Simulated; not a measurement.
Structure data:

```cif
data_structure
_symmetry_space_group_name_H-M 'P 1'
_symmetry_Int_Tables_number 1
_cell_length_a 5.1820
_cell_length_b 5.1820
_cell_length_c 5.1820
_cell_angle_alpha 90.000
_cell_angle_beta 90.000
_cell_angle_gamma 90.000
_cell_volume 139.15
loop_
_atom_site_label
_atom_site_type_symbol
_atom_site_fract_x
_atom_site_fract_y
_atom_site_fract_z
_atom_site_occupancy
Mg1 Mg 0.00000 0.00000 0.00000 1
S1 S 0.50000 0.00000 0.00000 1
Mg2 Mg 0.00000 0.50000 0.50000 1
S2 S 0.50000 0.50000 0.50000 1
Mg3 Mg 0.50000 0.00000 0.50000 1
S3 S 0.00000 0.00000 0.50000 1
Mg4 Mg 0.50000 0.50000 0.00000 1
S4 S 0.00000 0.50000 0.00000 1
```

Question: Summarise the structure in words.

Answer: Formula: MgS. Its lattice is face-centred cubic, its space group Fm-3m (No. 225). Its structure type: rock salt (NaCl type). The cell comprises 4 formula units: 4 Mg, 4 S. Mg bonds to six S in an octahedral arrangement at 2.59 Å. Around each S lie six Mg in an octahedral arrangement at 2.59 Å. The bonds build a three-dimensional framework.

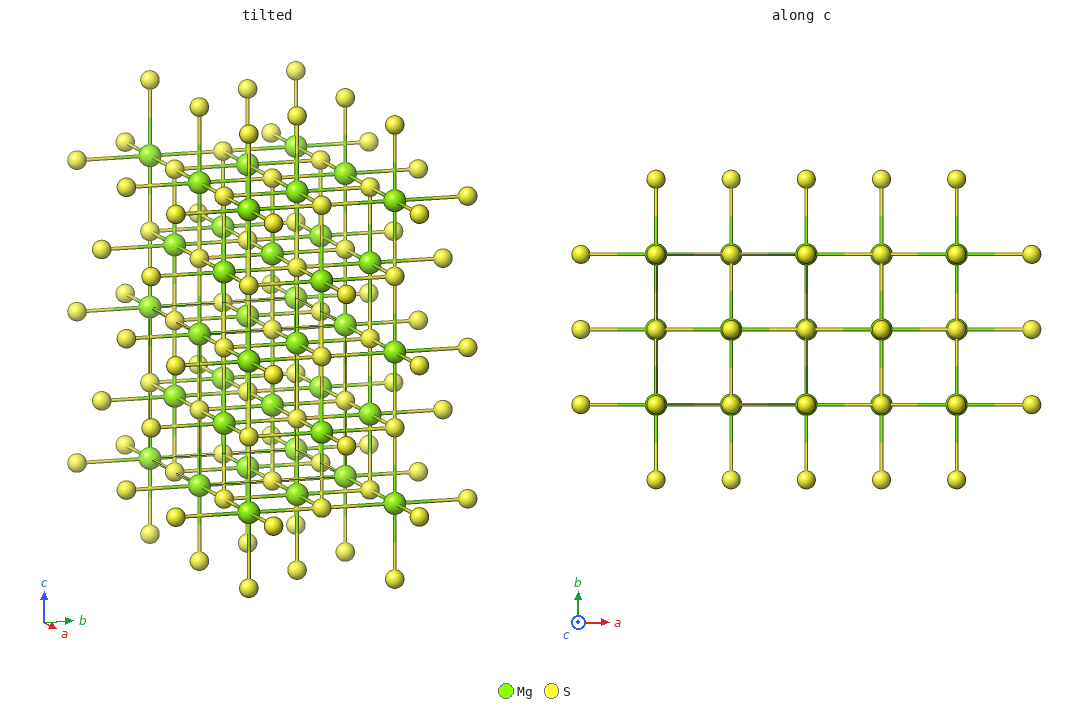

Ball-and-stick model, viewed slightly off an axis and along the c axis. A 2×1×2 array of cells is drawn; the conventional unit cell has the solid edges. Some atoms of the next cells are drawn as well. Colours: magnesium green, sulfur yellow.

The structure comes from a structure as deposited in the Crystallography Open Database. What is shown is the relaxed result from DFT PBEsol, scalar-relativistic, plane waves, PAW.

A run of the PBEsol cell relaxation behind this (2 atoms in its input) needed 2.9 s of wall time on one thread of Intel Xeon Platinum 8259CL (Skylake/Cascade Lake), with a peak memory of 0.35 GiB. Launch command: `dft run input.yaml --threads 1 --pin off --max-ram 1228MiB --backend cpu --events-out ev --progress --plain --runs-dir out`. The host was shared with other jobs. The program was a development build.
